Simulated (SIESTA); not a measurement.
# A series of single points on MgSi

System: MgSi (P4/mmm, 2 atoms in the cell).
Method: Kohn-Sham DFT of a periodic cell, LDA, PseudoDojo 0.4 standard, converted to PSML, no spin polarisation (SIESTA 5.4.2).

The 7 runs differ only in the geometry, by an even scaling of the cell at fixed fractional positions. The structure derives from a Materials Project entry.

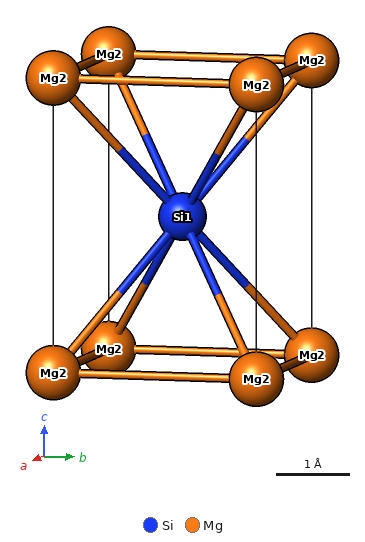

Figure 1. The structure of run 4 (ball-and-stick view of the cell of the calculation, seen slightly off an axis; atoms are numbered from 1 in the order of the input). An atom can appear more than once, as a periodic image.

## Input of run 4
```
SystemName                      MgSi
SystemLabel                     MgSi
NumberOfSpecies                 2
NumberOfAtoms                   2
%block ChemicalSpeciesLabel
  1  14 Si
  2  12 Mg
%endblock ChemicalSpeciesLabel

LatticeConstant                 1.0 Ang
%block LatticeVectors
     2.9083940000     0.0000000000     0.0000000000
     0.0000000000     2.9083940000     0.0000000000
     0.0000000000     0.0000000000     4.1034270000
%endblock LatticeVectors
AtomicCoordinatesFormat         Fractional
%block AtomicCoordinatesAndAtomicSpecies
     0.5000000000     0.5000000000     0.5000000000  1  Si
     0.0000000000     0.0000000000     0.0000000000  2  Mg
%endblock AtomicCoordinatesAndAtomicSpecies

%block kgrid.MonkhorstPack
    9   0   0  0.0
    0   9   0  0.0
    0   0   7  0.0
%endblock kgrid.MonkhorstPack
XC.Functional                   LDA
XC.Authors                      PW92
PAO.BasisSize                   DZP
PAO.EnergyShift                 0.003 Ry
Mesh.Cutoff                     800 Ry
OccupationFunction              FD
ElectronicTemperature           0.05 eV
MaxSCFIterations                120
SCF.MustConverge                false
SCF.Mixer.Method                Pulay
SCF.Mixer.Weight                0.25
SCF.Mixer.History               8
SCF.DM.Tolerance                5.0e-05
SCF.H.Tolerance                 1.0e-03 eV
WriteForces                     true
Charge.Mulliken                 end
%block PAO.Basis
  Mg 4
  n=2 0 2
    2.614 0.000
  n=3 0 2
    8.196 0.000
  n=2 1 2
    2.949 0.000
  n=3 1 1
    8.196
%endblock PAO.Basis
```

Command:
```bash
siesta < MgSi.fdf > MgSi.out 2>&1
```

Run 6 differs from it as follows:
```diff
-     2.9083940000     0.0000000000     0.0000000000
-     0.0000000000     2.9083940000     0.0000000000
-     0.0000000000     0.0000000000     4.1034270000
+     2.9466667311     0.0000000000     0.0000000000
+     0.0000000000     2.9466667311     0.0000000000
+     0.0000000000     0.0000000000     4.1574256529
```

## Results, with one run withheld

| run | volume per atom (Å³) | free energy per atom, from the lowest run given (meV) | pressure (GPa) |
| --- | --- | --- | --- |
| 1 | 16.314 | 8.01 | 3.37 |
| 2 | 16.661 | 2.42 | 1.84 |
| 3 | 17.008 | 0.00 | 0.44 |
| 4 | 17.355 | 0.46 | −0.84 |
| 5 | 17.702 | 3.57 | −2.01 |
| 6 | 18.049 | ? | ? |
| 7 | 18.396 | 16.73 | −3.99 |

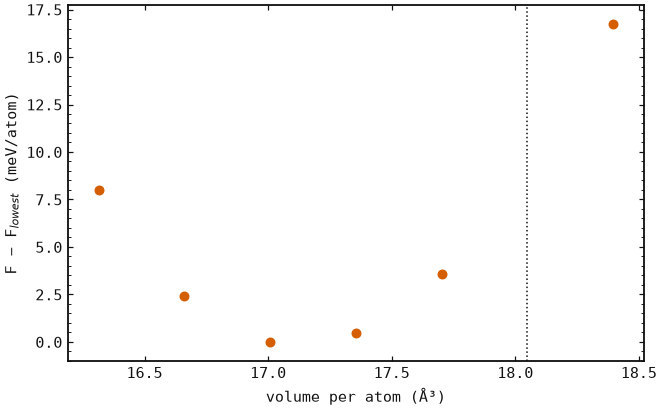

Figure 2. Free energy per atom of the runs given; the dotted line marks run 6.

What should run 6 give?

A cubic polynomial in V^(−2/3) (the Birch–Murnaghan form), fitted to the 6 runs given, misses them by at most 0.01 meV per atom. With x = V^(−2/3) − 0.14998 Å⁻², it reads F = −0.048738 − 375.87 x + 3.3891e+05 x² − 4.0889e+05 x³ (meV per atom). At run 6 it gives 9.06 meV per atom, and the run itself gives 9.08. The slope of the fit gives a pressure −dF/dV of −3.06 GPa there, and the run prints −3.05 GPa. The fit has its minimum at 17.122 Å³ per atom, where V d²F/dV² gives 63.8 GPa. Cell shape and fractional positions are held, so this is the stiffness under even scaling; the relaxed bulk modulus wasn't computed.

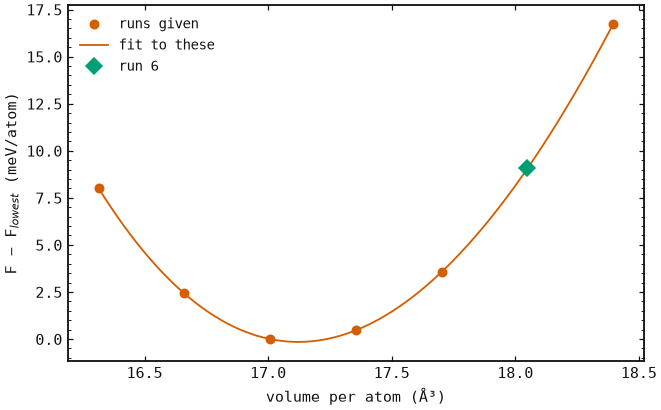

Figure 3. The fit and the withheld run.

## Some lines of the output (run 6)
```
[...]
outcell: Cell volume (Ang**3)        :     36.0983
stepf: Fermi-Dirac step function
siesta: Etot    =     -1727.974848
siesta: FreeEng =     -1727.980483
        iscf     Eharris(eV)        E_KS(eV)     FreeEng(eV)     dDmax    Ef(eV) dHmax(eV)
siesta: E_KS(eV) =            -1728.2985
siesta: E_KS - E_eggbox =     -1728.2985
siesta: Etot    =     -1728.298481
siesta: FreeEng =     -1728.305526
siesta:         Fermi =      -4.610565
siesta: Cell volume =         36.098282 Ang**3
    Orbital volume contribution        =           2.170674 eV
```

Notes: Points of doubt noted for this run: mulliken charges mean little with such far-reaching orbitals. With a small basis of atomic orbitals these values can differ much from converged plane-wave results.

Run times: 7 timed runs behind this (LDA single point; inputs of 2 atoms) needed 37 to 46 s of wall time each (median 44 s), on one thread of Arm Neoverse V1. The hosts were shared with other jobs.
